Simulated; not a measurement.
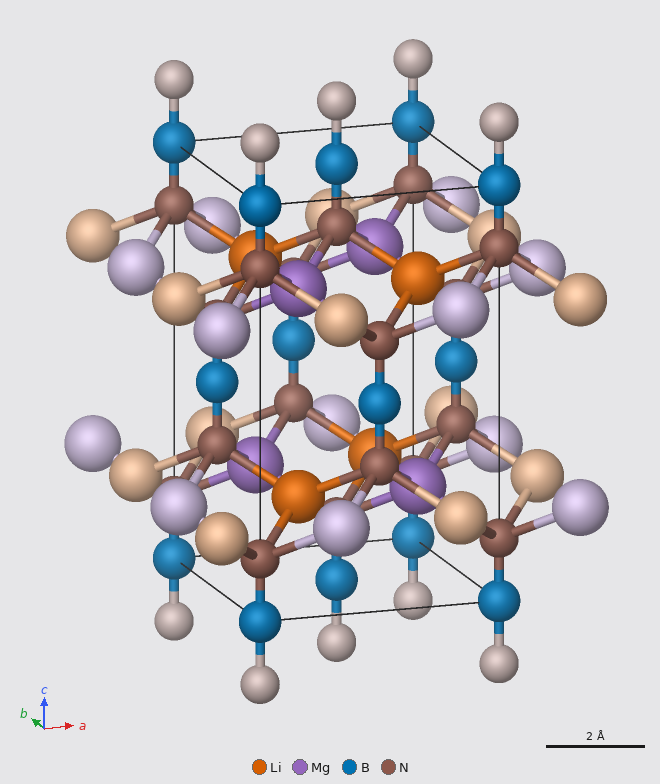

Ball-and-stick drawing of the structure, looking slightly off an axis. The parallelepiped is the conventional unit cell. The first bonded neighbours in the surrounding cells are also shown, in fainter colours.

LiMgBN₂, space group F222 (No. 22), a = 5.206 Å, b = 5.457 Å, c = 8.857 Å, α = 90.00°, β = 90.00°, γ = 90.00°. Provenance: a structure listed in the Materials Project. The cell was then strained or its atoms displaced on purpose. It went into a calculation with the program.

This one geometry was computed with an electronic-structure code (DFT, plane waves, PAW) at three levels of theory: PBE, r2SCAN and HSE06. It was relaxed with r2SCAN and then strained.

Question: Which level gives the highest pressure at this volume, and what does that say about its equilibrium volume?

Answer: Highest: PBE (2.4 GPa), which points to the largest equilibrium volume. Lowest, with the smallest volume: r2SCAN (0.0 GPa) and HSE06 (-0.2 GPa). Levels within 0.5 GPa of each other can't be told apart.

Question: How does the band gap change with the level of theory?

Answer: PBE: a gap of 2.59 eV, indirect; r2SCAN: a gap of 2.86 eV, indirect; HSE06: a gap of 3.71 eV, indirect.

Question: Collect the results in a table.

Answer:
| level | cutoff (eV) | k-mesh of the run's cell | gap (eV) | pressure (GPa) |
| --- | --- | --- | --- | --- |
| PBE | 420 | 10×10×10 | 2.59 | 2.4 |
| r2SCAN | 500 | 10×10×10 | 2.86 | 0.0 |
| HSE06 | 420 | 6×6×6 | 3.71 | -0.2 |

Gaps are taken on the k-mesh or band path of each run.

Wall-clock times with 5 atoms in the input: PBE single point, 6.4 s; r2SCAN single point, 18 s; HSE06 single point, 71 s. They ran on 4 threads of Arm Neoverse V2. Launch command: `dft run input.yaml --threads 4 --pin off --max-ram 4608MiB --backend cpu --events-out ev --progress --plain --runs-dir out`. Each time covers all that its run computed. The hosts were shared, and the program was a development build.
